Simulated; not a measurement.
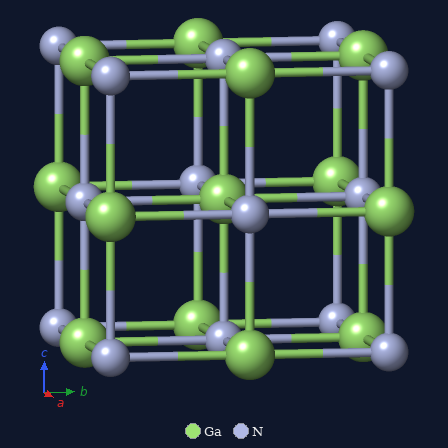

System: GaN, space group Fm-3m (No. 225). The picture shows the conventional cell.

Starting cell:
```xyz
2
Lattice="0.0000 1.9925 1.9925 1.9925 0.0000 1.9925 1.9925 1.9925 0.0000" Properties=species:S:1:pos:R:3 pbc="T T T"
Ga    1.9925    1.9925    1.9925
N     0.0000    0.0000    0.0000
```

One of the inputs:
```
crystal:
  lattice:
    - [0.0, 1.9925, 1.9925]
    - [1.9925, 0.0, 1.9925]
    - [1.9925, 1.9925, 0.0]
  atoms:
    - { symbol: Ga, position: [0.5, 0.5, 0.5] }
    - { symbol: "N", position: [0.0, 0.0, 0.0] }
kpoints:
  mp_grid: { grid: [13, 13, 13] }
  band_path:
    path:
      - [0.0, 0.0, 0.0]
      - [0.5, 0.0, 0.5]
      - [0.625, 0.25, 0.625]
      - [0.375, 0.375, 0.75]
      - [0.0, 0.0, 0.0]
      - [0.5, 0.5, 0.5]
      - [0.5, 0.25, 0.75]
      - [0.5, 0.0, 0.5]
    npoints: 14
scf:
  occupations: { method: fermi_dirac, width: 0.02 }
hamiltonian:
  xc: pbesol
  pseudopotentials: { kind: all_electron, lapw: { basis_error: 0.001 } }
output:
  forces: true
  stress: true
  eigenvalues: true
  fatbands: true
  populations: true
  dos: { projected: true, de: 0.2, e_range: [-14, 8] }
```

Command:
```bash
dft run input.yaml --threads 1 --pin off --max-ram 3072MiB --backend cpu --events-out ev --progress --plain --runs-dir out
```

Computed with an electronic-structure code: periodic Kohn-Sham DFT of a crystal at fixed atoms, scaled to the stated factor times the given cell, energy less spherical unpolarised free atoms. Level: PBEsol.

- method: all-electron LAPW
- relativity: scalar
- k mesh: 13×13×13
- occupations: Fermi–Dirac
- smearing width: 0.02 eV
- basis error target: 1 (meV/atom)
- nucleus: Gaussian

V(given) is 7.91 Å³/atom.

Describe the result: the energy less free atoms against V/V(given). The V/V(given) takes the values 0.9400, 0.9405, 0.9600, 0.9700, 0.9800, 0.9900, 1.0000, 1.0100, 1.0200, 1.0300, 1.0400, 1.0600.

The energy less free atoms falls from −5.6829 eV/atom at V/V(given) 0.9400 to −6.0394 eV/atom at 1.0600.

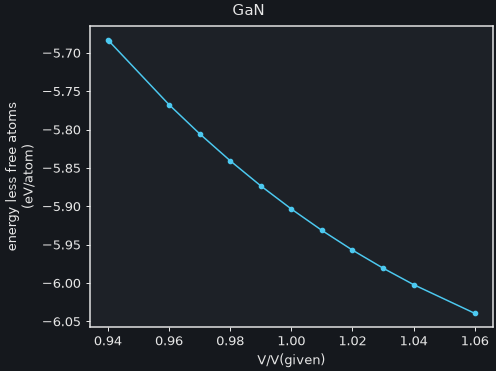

Caveats: cell far from its zero-pressure volume; the volumes run don't bracket the minimum of the energy, so any equilibrium value is extrapolated.

Timing: 12 timed runs behind this (inputs of 2 atoms) needed 10 to 16 s of wall time each (median 11 s), on one thread of Arm Neoverse V2. The hosts were shared, so the times are rough. The program was a development build.
